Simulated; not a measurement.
Consider BN (slab).

Input

```
crystal:
  lattice:
    - [7.5193142762, 0.0, 0.0]
    - [-3.7596571381, 6.5119171822, 0.0]
    - [0.0, 0.0, 23.3861240696]
  atoms:
    - { symbol: B, position: [0.2222222222, 0.1111111111, 0.3420831933] }
    - { symbol: B, position: [0.2222222222, 0.4444444444, 0.3420831933] }
    - { symbol: B, position: [0.2222222222, 0.7777777778, 0.3420831933] }
    - { symbol: B, position: [0.5555555556, 0.1111111111, 0.3420831933] }
    - { symbol: B, position: [0.5555555556, 0.4444444444, 0.3420831933] }
    - { symbol: B, position: [0.5555555556, 0.7777777778, 0.3420831933] }
    - { symbol: B, position: [0.8888888889, 0.1111111111, 0.3420831933] }
    - { symbol: B, position: [0.8888888889, 0.4444444444, 0.3420831933] }
    - { symbol: B, position: [0.8888888889, 0.7777777778, 0.3420831933] }
    - { symbol: "N", position: [0.1111111111, 0.2222222222, 0.3420831933] }
    - { symbol: "N", position: [0.1111111111, 0.5555555556, 0.3420831933] }
    - { symbol: "N", position: [0.1111111111, 0.8888888889, 0.3420831933] }
    - { symbol: "N", position: [0.4444444444, 0.2222222222, 0.3420831933] }
    - { symbol: "N", position: [0.4444444444, 0.5555555556, 0.3420831933] }
    - { symbol: "N", position: [0.4444444444, 0.8888888889, 0.3420831933] }
    - { symbol: "N", position: [0.7777777778, 0.2222222222, 0.3420831933] }
    - { symbol: "N", position: [0.7777777778, 0.5555555556, 0.3420831933] }
    - { symbol: "N", position: [0.7777777778, 0.8888888889, 0.3420831933] }
    - { symbol: B, position: [0.1119220986, 0.2255406604, 0.4856411264] }
    - { symbol: B, position: [0.1119037649, 0.5589320579, 0.4855432808] }
    - { symbol: B, position: [0.1118583681, 0.8922361728, 0.4854773233] }
    - { symbol: B, position: [0.4452470583, 0.2256387162, 0.4855723528] }
    - { symbol: B, position: [0.445278549, 0.5588222249, 0.485165784] }
    - { symbol: B, position: [0.4451826808, 0.8922786919, 0.4851306993] }
    - { symbol: B, position: [0.7786406125, 0.2256135648, 0.4855598235] }
    - { symbol: B, position: [0.77862105, 0.5590172281, 0.4854864253] }
    - { symbol: B, position: [0.7787626324, 0.892233445, 0.4851795599] }
    - { symbol: "N", position: [0.2230470026, 0.1144839789, 0.4856884956] }
    - { symbol: "N", position: [0.2230720241, 0.4478277952, 0.4856303002] }
    - { symbol: "N", position: [0.2230541323, 0.7811441927, 0.485463686] }
    - { symbol: "N", position: [0.5563744705, 0.1144751107, 0.4855483987] }
    - { symbol: "N", position: [0.5563725186, 0.4478313909, 0.4854519709] }
    - { symbol: "N", position: [0.556355205, 0.7811605732, 0.4848535997] }
    - { symbol: "N", position: [0.8896876806, 0.114444435, 0.4855862755] }
    - { symbol: "N", position: [0.8897060853, 0.4478105042, 0.485739039] }
    - { symbol: "N", position: [0.8897456985, 0.7811519421, 0.4851978301] }
basis:
  ecutwfc: 420
kpoints:
  mp_grid: { grid: [3, 3, 1] }
hamiltonian:
  xc: pbe
  dispersion: d3bj
scf:
  occupations: { method: gaussian, width: 0.05 }
output:
  forces: true
  eigenvalues: true
  write_density: true
  volumetric_format: npy
efield:
  axis: 3
  dipole_correction: true
  ramp_width: 0.04
```

Command:

```sh
dft run input.yaml --threads 4 --pin off --max-ram 10240MiB --backend cpu --events-out ev --progress --plain --runs-dir out
```

The calculation used DFT PBE+D3(BJ), scalar-relativistic, plane waves, PAW.

What can the converged valence pseudo-density tell about the bonding?

Answer. B–N (1.45 Å): the density is about 1.8 e/Å³ at the midpoint.

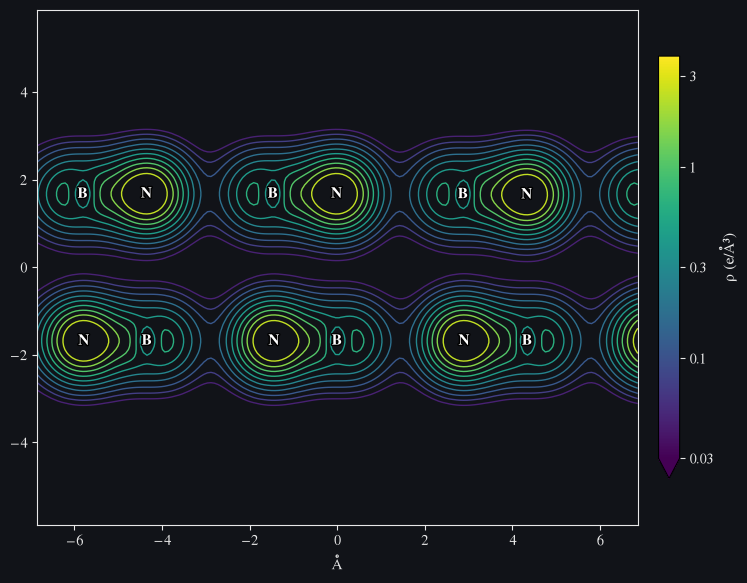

Computed valence pseudo-density on the (110) plane of the calculation cell, a cut from vacuum to vacuum. 

The density is the valence pseudo-density of a PAW calculation; it isn't the true density close to the nuclei.

The PBE+D3(BJ) single point behind this (36 atoms in its input) needed 28 s on 4 threads of Arm Neoverse V1, with a peak memory of 2.6 GiB. The host was shared with other jobs. The program was a development build.
